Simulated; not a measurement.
CoO

Input file:

```
crystal:
  lattice:
    - [1.6366812011, 0.9449383321, 5.2808442289]
    - [-1.6366812011, 0.9449383321, 5.2808442289]
    - [0.0, -1.8898766641, 5.2808442289]
  atoms:
    - { symbol: Co, position: [0.999489966, 0.999489966, 0.999489966], spin: -2.64 }
    - { symbol: Co, position: [0.499489855, 0.499489855, 0.499489855], spin: 2.64 }
    - { symbol: O, position: [0.3755095616, 0.3755095616, 0.3755095616] }
    - { symbol: O, position: [0.8755099674, 0.8755099674, 0.8755099674] }
basis:
  ecutwfc: 520.0
kpoints:
  mp_grid: { grid: [12, 12, 12] }
hamiltonian:
  xc: pbe
  hubbard: { sites: [{ species: Co, l: d, u_eff: 3.32 }] }
scf:
  occupations: { method: gaussian, width: 0.05 }
output:
  forces: true
  stress: true
  eigenvalues: true
  populations: true
  write_density: true
  write_potential: true
  elf: true
  volumetric_format: npy
magnetization:
  spin_polarized: true
```

Command:

```sh
dft run input.yaml --threads 2 --pin off --max-ram 4096MiB --backend cpu --events-out ev --progress --plain --runs-dir out
```

Below, planes, directions and counts refer to the conventional cell (a = 3.27 Å, b = 3.27 Å, c = 15.84 Å, α = 90.00°, β = 90.00°, γ = 120.00°).

Space group R3m; a cell that goes back to a database of computed crystals (as listed there, or changed since), not necessarily the ambient phase; Hubbard U of 3.32 eV on Co d only; spin-polarised.

Level of theory: DFT PBE+U, scalar-relativistic, plane waves, PAW.

What can the converged valence pseudo-density, electron localisation function and spin density tell about the bonding?

Co–O (1.96 Å): ρ at the midpoint is about 0.63 e/Å³; the ELF peaks at about 0.85 in the valence shell of O, 0.6 Å from its nucleus, and is about 0.20 at the midpoint: no shared electron pair shows on this line.
Co–O (2.01 Å): ρ is about 0.57 e/Å³ halfway; the ELF peaks at about 0.85 in the valence shell of O, 0.6 Å from its nucleus, and is about 0.15 at the midpoint (no shared electron pair shows on this line).
The largest spin moments sit on Co: +2.4 μB (×3) and −2.4 μB (×3) in one cell of 12 atoms, with smaller moments on O (±0.09 μB): antiferromagnetic in this solution, which needn't be the ground state, with some nearest magnetic neighbours parallel and some opposed. The cell of the calculation (4 atoms) carries 0.0 μB of net spin moment.

Does the calculation give a band gap?

It is gapped, with a Kohn–Sham gap of 1.00 eV on the k-point mesh (the band edges may lie off the mesh, which would make the gap smaller).

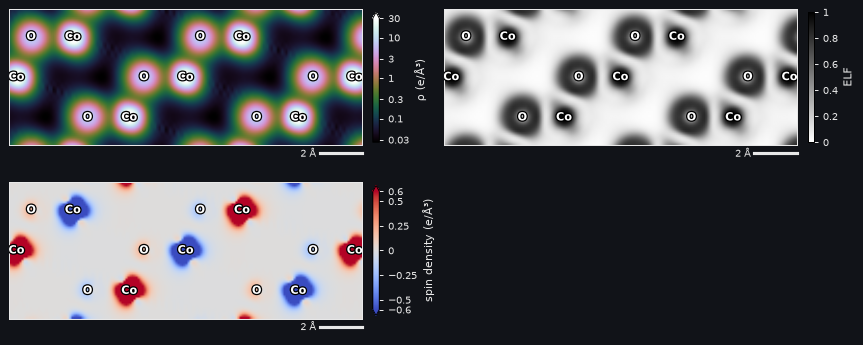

Computed valence pseudo-density, electron localisation function and spin density on the (110) plane of the conventional cell, in this order. 

Core electrons are frozen (PAW), and the valence fields are smoothed inside the atomic spheres.

The PBE+U single point behind this (4 atoms in its input) took 3 min of wall time on 2 threads of Arm Neoverse V2, with a peak memory of 3.1 GiB. The host was shared, and the program was a development build.
